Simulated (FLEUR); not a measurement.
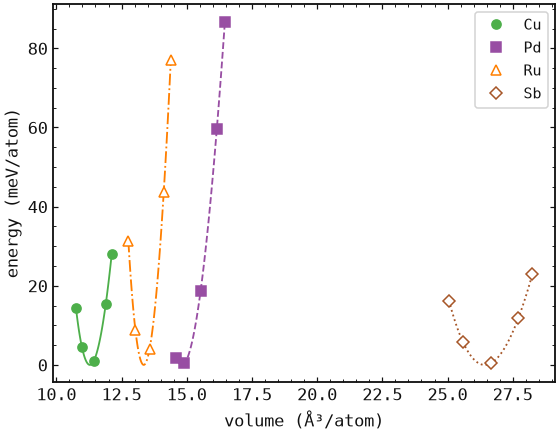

Plotted: energy against volume, with one curve for each element, for Cu, Pd, Ru and Sb (all in space group P6_3/mmc (No. 194)).

Computed with FLEUR MaX-R8.1 (later development tree): all-electron LAPW DFT, no spin polarisation; energies at scaled volumes of the given cell, shape and fractions fixed, counted from the fit's minimum, third-order Birch-Murnaghan fit. Level: SCAN.

- occupations: Fermi–Dirac
- smearing width: 0.05 eV
- potentials: all electron

Settings that differ: Cu: k mesh 12×12×7; Pd: k mesh 11×11×6; Ru: k mesh 11×11×6; Sb: k mesh 9×9×5.

Q: Order the curves by fitted equilibrium volume, smallest first.

A: Cu 11.285, Ru 13.350, Pd 14.811, Sb 26.427 Å³/atom.

Q: Order the curves by fitted bulk modulus, smallest first.

A: Sb 66.1, Cu 166.2, Pd 189.7, Ru 353.6 GPa.

Caveats: the atomic fractions, and in a volume scan the shape, are frozen while scaling, which makes layered, chain and framework solids too stiff.
